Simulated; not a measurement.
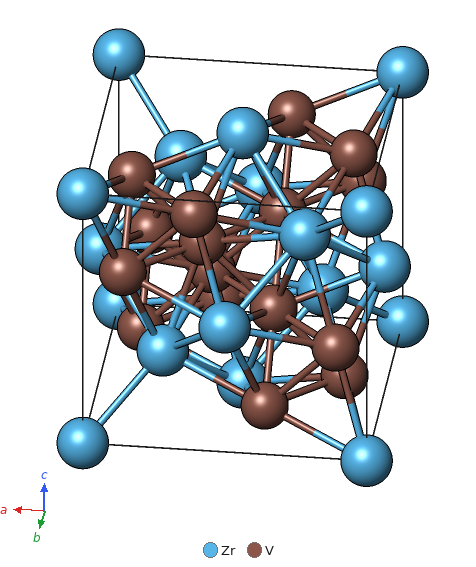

We look at a ball-and-stick model of the crystal from a general direction. The parallelepiped is the conventional unit cell.

Size of the cell: a = 7.35 Å, b = 7.35 Å, c = 7.35 Å, α = 90.00°, β = 90.00°, γ = 90.00°.

Bond cut-offs: V–V up to 2.91 Å, V–Zr up to 3.41 Å, Zr–Zr up to 3.49 Å (cut-off distances).

The composition is ZrV2.

### State the lattice type.

Face-centred cubic.

### Identify the structure type.

Cubic Laves phase (C15, MgCu₂ type).

### What are the neighbours of V?

Six Zr and six V (about 3.0 Å to Zr, 2.6 Å to V).

Its origin is a structure as deposited in the Crystallography Open Database. It was relaxed with the program, DFT PBE, scalar-relativistic, plane waves, PAW.

The PBE cell relaxation behind this (6 atoms in its input) needed 43 s (wall time) on one thread of AMD EPYC 7B13 (Zen 3), with a peak memory of 0.56 GiB. The host was shared, so the time is rough. The program was a development build.
